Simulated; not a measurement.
A series of calculations on Bi₂Pd

**1. Relaxation**

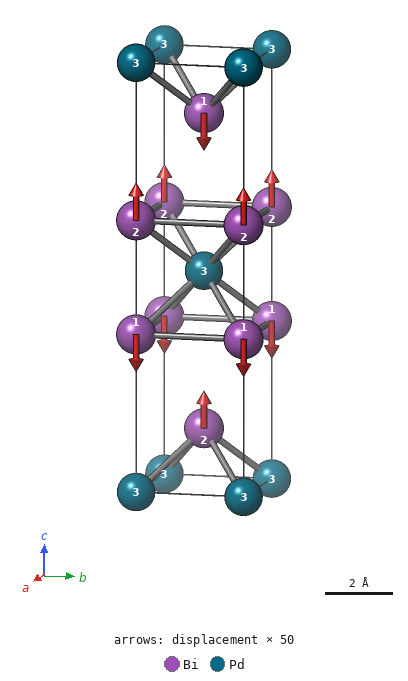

This is a relaxation of a crystal of Bi$_{2}$Pd (built on the Bi2Pd-type type). The starting structure is drawn; red arrows show the displacements (the part carried along by the change of the cell is left out), magnified 50 times.

The picture is a ball-and-stick view of the conventional cell (2 times the calculation's cell), seen slightly off an axis. Lengths and directions refer to the drawn axes.

Case: volume × 0.980.

All numbers below come from DFT r2SCAN, scalar-relativistic, plane waves, PAW. (plane-wave cutoff 500 eV; k-point mesh 14 × 14 × 14; occupations gaussian; smearing width 0.05 eV; no spin polarisation; cell relaxed at fixed volume; force threshold 0.01 eV/Å; at most 40 steps)

Q: Atoms of which element are displaced furthest, and by how much?

A: Bismuth: up to 0.023 Å, against 0.000 Å for palladium.

Q: Describe the change and its energy.

A: The largest moves relative to the cell, 0.023 Å, are those of Bi1 and Bi2. Bi2 goes along +c. Pd stays in place. The drawn cell changes at constant volume: a = b 3.359 → 3.370 Å (+0.4 %), c 13.166 → 13.074 Å (−0.7 %). Near-neighbour distances that change, for instance: Bi1–Pd3 2.950 → 2.963 Å, Bi1–Bi1 3.359 → 3.370 Å. The space group stays I4/mmm (No. 139). The energy falls by 3.7 meV per cell of the calculation in 2 accepted moves (4 points after the start). Largest force component: 0.14 eV/Å at the start, 0.0038 eV/Å at the end. The pressure goes from 1.75 to 1.01 GPa. The line search rejected the trial step at point 1 of the run, counted from 0. At 1 point the geometry stayed and the basis and grid were re-selected for the new cell (energy shift of less than 0.05 meV per cell of the calculation at most each time). Cost: 88 s on 4 threads of Arm Neoverse V1, on a shared host, peak memory 0.92 GiB.

**2. Relaxation**

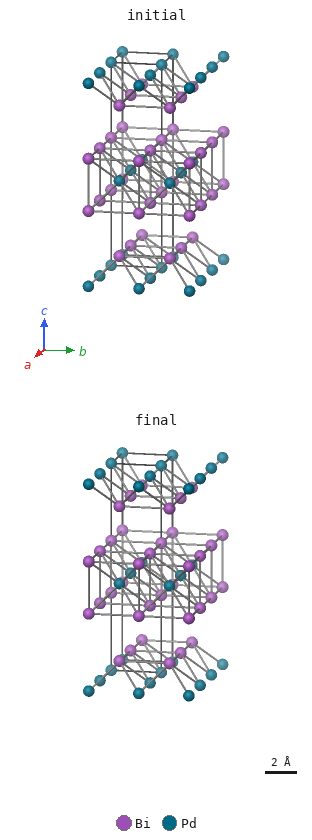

The structure of a crystal of Bi2Pd (built on the Bi2Pd-type type) before (top) and after (bottom) a relaxation, at one scale.

Style: ball-and-stick. Shown: the conventional cell (2 times the calculation's cell), repeated 3 × 2 × 1 with one cell outlined, slightly off an axis. Lengths and directions refer to the drawn axes.

Case: volume × 1.070.

Computed with DFT r2SCAN, scalar-relativistic, plane waves, PAW. (plane-wave cutoff 500 eV; k-point mesh 14 × 14 × 14; occupations gaussian; smearing width 0.05 eV; no spin polarisation; cell relaxed at fixed volume; force threshold 0.01 eV/Å; at most 40 steps)

Summarise the run.

The largest moves relative to the cell, 0.043 Å, are those of Bi atoms. Pd stays in place. The drawn cell changes at constant volume: a = b 3.433 → 3.401 Å (−0.9 %), c 13.756 → 14.016 Å (+1.9 %). Near-neighbour distances that change, for instance: Bi–Bi 3.433 → 3.401 Å, Bi–Pd 3.007 → 2.983 Å, Bi–Bi 3.548 → 3.529 Å. The space group stays I4/mmm (No. 139). The energy falls by 9.5 meV per cell of the calculation in 4 accepted moves (5 points after the start). The largest force component goes from 0.19 to under 0.0001 eV/Å. Pressure: −3.45 GPa at the start and −2.14 GPa at the end. At 1 point the geometry stayed and the basis and grid were re-selected for the new cell (energy shift of 0.1 meV per cell of the calculation at most each time).

**3. A change**

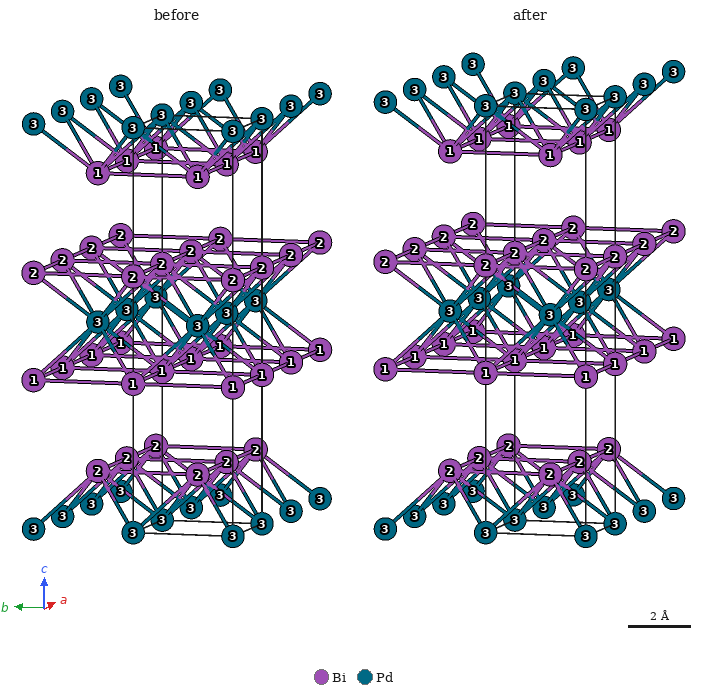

Left: a crystal of Bi₂Pd (built on the Bi2Pd-type type). Right: the same structure after one change, at the same scale. A ball-and-stick model of the conventional cell (2 times the calculation's cell), repeated 3 × 2 × 1 with one cell outlined, seen from a free direction. Lengths and directions refer to the drawn axes.

Theory: DFT r2SCAN, scalar-relativistic, plane waves, PAW. Settings: plane-wave cutoff 500 eV; k-point mesh 14 × 14 × 14; occupations gaussian; smearing width 0.05 eV; no spin polarisation.

> What was changed?

The volume is changed by +6.5 %. The cell's shape and the atoms are relaxed at that volume.

> And its effect?

It costs 13.3 meV per atom. The pressure goes from −0.2 to −2.1 GPa. The volume changes by +6.5 %, with a = b 3.383 → 3.401 Å (+0.5 %), c 13.300 → 14.016 Å (+5.4 %). The largest moves relative to the cell, 0.092 Å, are those of Bi1 and Bi2. Bi1 goes along +c. Pd stays in place. Some distances before and after: Bi–Bi 3.383 → 3.401 Å, Bi–Pd 2.970 → 2.983 Å. The space group stays I4/mmm (No. 139).

**4. Distortion**

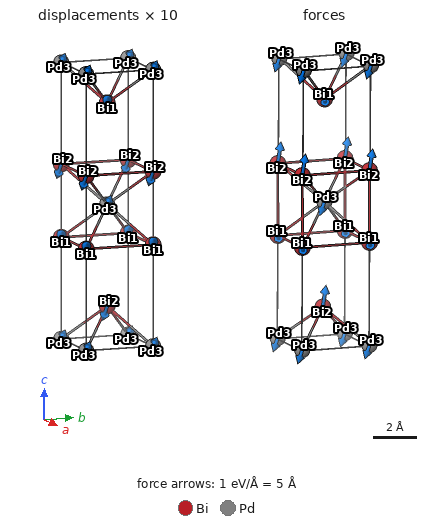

Left: crystalline Bi$_{2}$Pd (built on the Bi2Pd-type type), with blue arrows for the displacements applied to it (without the part that the change of the cell carries along). Right: the displaced structure with the computed forces. Besides, the cell is strained by +2.5 % in a general direction near [3 −3 −1], +1.0 % along [2 0 1], −0.2 % in a general direction near [2 3 0] (volume +3.4 %). The picture is a ball-and-stick view of the conventional cell (2 times the calculation's cell), seen slightly off an axis. Lengths and directions refer to the drawn axes.

Method: DFT r2SCAN, scalar-relativistic, plane waves, PAW. (plane-wave cutoff 500 eV; k-point mesh 14 × 14 × 14; occupations gaussian; smearing width 0.05 eV; no spin polarisation)

Q: How do the forces relate to the distortion?

A: Atoms are displaced by up to 0.09 Å (root mean square over those that move 0.08 Å) relative to the cell: Bi2 0.09 Å along [−2 0 −1], Pd3 0.06 Å along [−3 3 1]. No relaxation follows. Energy change: +10.3 meV per atom. The pressure goes from −0.2 to −0.8 GPa. The principal stresses (compression positive) are −0.1 GPa along [3 −1 2], −0.9 GPa roughly along [1 2 0], −1.5 GPa in a general direction near [2 −1 0]. The largest force is 0.22 eV/Å, on Bi2, along [1 1 2]. The forces mostly point back along the displacements (cosine −0.90). Among the bonded contacts that change: Bi–Pd 2.970 → 2.892 to 3.140 Å, Bi–Bi 3.522 → 3.445 Å, Bi–Bi 3.383 → 3.409 to 3.432 Å. The space group (tolerance 0.01 Å) goes from I4/mmm (No. 139) to P1 (No. 1).
